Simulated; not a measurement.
Consider AlCu.

Input file:

```
crystal:
  lattice:
    - [2.997509, 0.0, 0.0]
    - [0.0, 2.997509, 0.0]
    - [0.0, 0.0, 2.997509]
  atoms:
    - { symbol: Cu, position: [0.5, 0.5, 0.5] }
    - { symbol: Al, position: [0.0, 0.0, 0.0] }
hamiltonian:
  xc: hse06
  pseudopotentials: { kind: paw }
kpoints:
  mp_grid: { grid: [5, 5, 5] }
scf:
  occupations: { method: fermi_dirac, width: 0.05 }
  n_extra_bands: 6
output:
  forces: true
  stress: true
  eigenvalues: true
  dos: { projected: true, de: 0.05 }
  write_density: true
  write_potential: true
  elf: true
  volumetric_format: npy
```

Command:

```sh
dft run input.yaml --threads 2 --pin off --max-ram 5632MiB --backend cpu --events-out ev --progress --plain --runs-dir out
```

Below, planes, directions and counts refer to the conventional cell (a = 3.00 Å, b = 3.00 Å, c = 3.00 Å, α = 90.00°, β = 90.00°, γ = 90.00°).

Space group Pm-3m; a cell that goes back to a database of computed crystals (as listed there, or changed since), not necessarily the ambient phase; computed pressure about 3 GPa in this cell.

All numbers below come from Kohn-Sham DFT of a periodic cell, HSE06, built-in PAW.

> Predict the valence pseudo-density and electron localisation function between the atoms.

Al–Cu (2.60 Å): the density is about 0.25 e/Å³ at the midpoint; the ELF is about 0.40 at the midpoint.

> Does the calculation make it a metal, or give it a gap?

It is metallic or semimetallic at this level of theory: no gap opens.

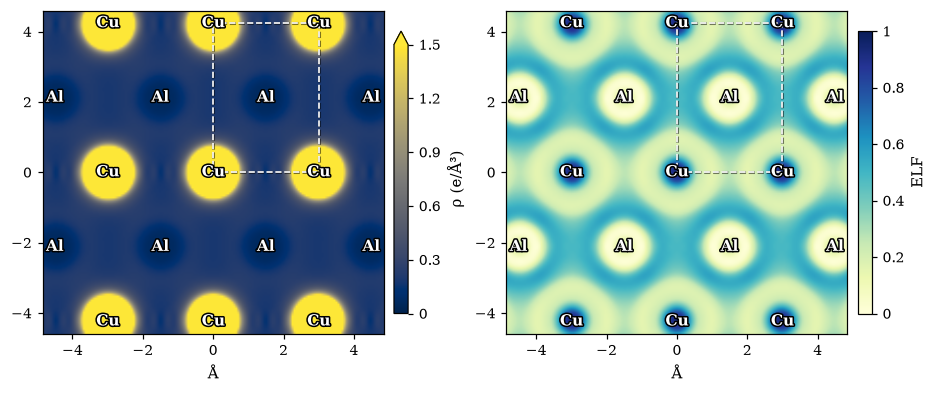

Computed valence pseudo-density and electron localisation function on the (110) plane of the conventional cell, in this order. 

The density is the valence pseudo-density of a PAW calculation; it isn't the true density close to the nuclei.

The run behind this (2 atoms in its input) took 8.6 s on 2 threads of Intel Xeon Platinum 8488C (Sapphire Rapids), with a peak memory of 0.74 GiB. The host was shared, so the time is rough. The program was a development build.
